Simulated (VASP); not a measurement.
## MgPd: 7 runs along one coordinate

System: MgPd (Pm-3m, 2 atoms in the cell).
Method: Kohn-Sham DFT of a periodic cell, PBE, VASP PAW PBE potentials, recommended, no spin polarisation (VASP 6.6.1).

The 7 runs differ only in the geometry, by an even scaling of the cell at fixed fractional positions. The structure derives from an entry of the Crystallography Open Database.

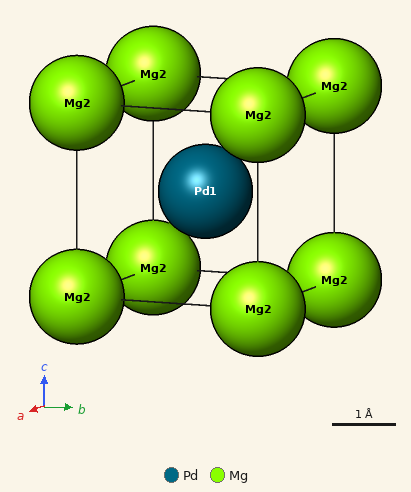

Figure 1. The structure of run 4 (spheres-only view of the cell of the calculation, seen slightly off an axis; atoms are numbered from 1 in the order of the input).

**INCAR of run 4**
```
PREC = Accurate ; ENCUT = 520
EDIFF = 1E-7 ; ISMEAR = -1
SIGMA = 0.05 ; LREAL = False
LASPH = True ; NELM = 100
ALGO = Normal ; ISIF = 2
LWAVE = False ; LCHARG = False
GGA = PE ; NBANDS = 13
```

**KPOINTS of run 4**
```
regular mesh
0
Gamma
  8 8 8
```

**POSCAR of run 4**
```
MgPd
1.0
    3.1600000000      0.0000000000      0.0000000000
    0.0000000000      3.1600000000      0.0000000000
    0.0000000000      0.0000000000      3.1600000000
Pd Mg
1 1
Direct
    0.5000000000      0.5000000000      0.5000000000
    0.0000000000      0.0000000000      0.0000000000
```

Command:
```bash
cat potpaw_PBE.64/Pd/POTCAR potpaw_PBE.64/Mg/POTCAR > POTCAR
mpirun -np 1 vasp_std > vasp.out
```

Run 2 has the same physical settings and fractional positions; its lattice vectors (Å) are:
```
   3.117292    0.000000    0.000000
   0.000000    3.117292    0.000000
   0.000000    0.000000    3.117292
```

**Results, with one run withheld**

| run | volume per atom (Å³) | free energy per atom, from the lowest run given (meV) | pressure (GPa) |
| --- | --- | --- | --- |
| 1 | 14.831 | 39.78 | 10.12 |
| 2 | 15.146 | ? | ? |
| 3 | 15.462 | 10.54 | 4.83 |
| 4 | 15.777 | 3.18 | 2.60 |
| 5 | 16.093 | 0.00 | 0.59 |
| 6 | 16.408 | 0.56 | −1.21 |
| 7 | 16.724 | 4.48 | −2.82 |

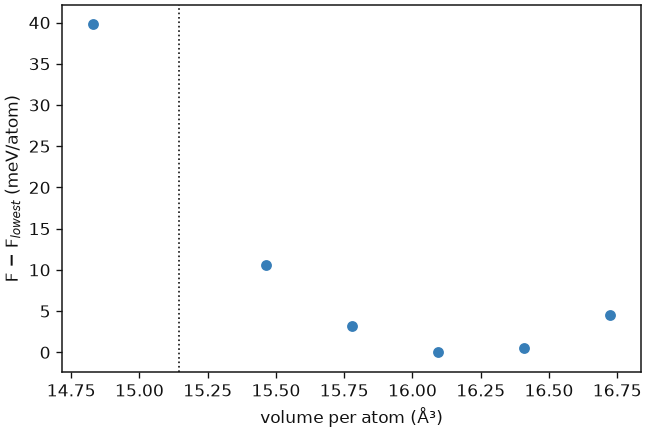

Figure 2. Free energy per atom of the runs given; the dotted line marks run 2.

What should run 2 give?

A cubic polynomial in V^(−2/3) (the Birch–Murnaghan form), fitted to the 6 runs given, misses them by at most 0.01 meV per atom. With x = V^(−2/3) − 0.15840 Å⁻², it reads F = 1.9317 + 1945.8 x + 4.438e+05 x² + 8.4624e+05 x³ (meV per atom). At run 2 it gives 22.58 meV per atom, and the run itself gives 22.55. The slope of the fit gives a pressure −dF/dV of 7.38 GPa there, and the run prints 7.33 GPa. The fit has its minimum at 16.200 Å³ per atom, where V d²F/dV² gives 94 GPa: the bulk modulus at this level, since symmetry fixes the shape and the positions.

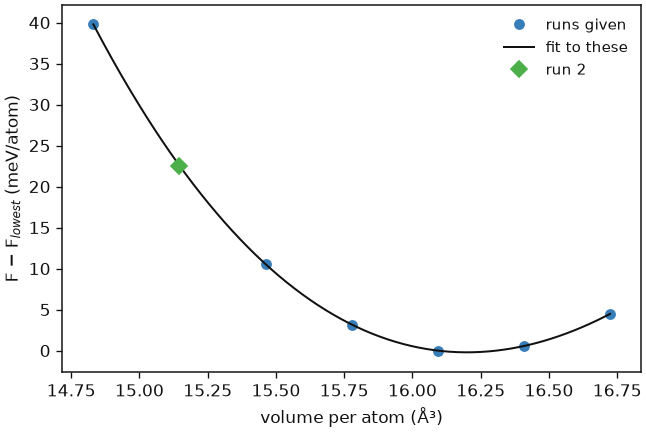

Figure 3. The fit and the withheld run.

**OSZICAR and lines of OUTCAR (run 2)**
```
N       E                     dE             d eps       ncg     rms          rms(c)
DAV:   1     0.428267861068E+02    0.42827E+02   -0.58813E+03   998   0.821E+02
DAV:   2    -0.748165783270E+01   -0.50308E+02   -0.46568E+02  1040   0.161E+02
DAV:   3    -0.836866045750E+01   -0.88700E+00   -0.88369E+00  1095   0.217E+01
DAV:   4    -0.837292858360E+01   -0.42681E-02   -0.42678E-02  1015   0.164E+00
DAV:   5    -0.837299147753E+01   -0.62894E-04   -0.62894E-04  1125   0.208E-01    0.472E+00
DAV:   6    -0.819999013600E+01    0.17300E+00   -0.18516E+00   995   0.996E+00    0.152E+00
DAV:   7    -0.814356600078E+01    0.56424E-01   -0.22524E-01   980   0.360E+00    0.994E-01
DAV:   8    -0.812911492336E+01    0.14451E-01   -0.83427E-03  1025   0.709E-01    0.104E-01
DAV:   9    -0.812888644214E+01    0.22848E-03   -0.10546E-03  1080   0.250E-01    0.555E-02
DAV:  10    -0.812887972868E+01    0.67135E-05   -0.15865E-05  1045   0.296E-02    0.357E-03
DAV:  11    -0.812887931345E+01    0.41524E-06   -0.13382E-06  1065   0.898E-03    0.156E-03
DAV:  12    -0.812887933112E+01   -0.17676E-07   -0.22248E-08   560   0.139E-03
   1 F= -.81288793E+01 E0= -.81239185E+01  d E =-.992171E-02
[... from OUTCAR:]
  free energy    TOTEN  =        -8.12887933 eV
  energy without entropy =       -8.11895762  energy(sigma->0) =       -8.12391848
 E-fermi :   7.2036     XC(G=0): -11.4075     alpha+bet :-13.7735
  free  energy   TOTEN  =        -8.1288793311 eV
  energy  without entropy=       -8.1189576221  energy(sigma->0) =       -8.12391848
```

Wall-clock times with 2 atoms in the input: PBE single point, 6.3 s; PBE equation of state (6 runs), 6 to 6.8 s each. They ran on one MPI rank of Intel Xeon Platinum 8559C (Emerald Rapids). The times give a sense of scale, and aren't a controlled comparison. The hosts were shared, so the times are rough.
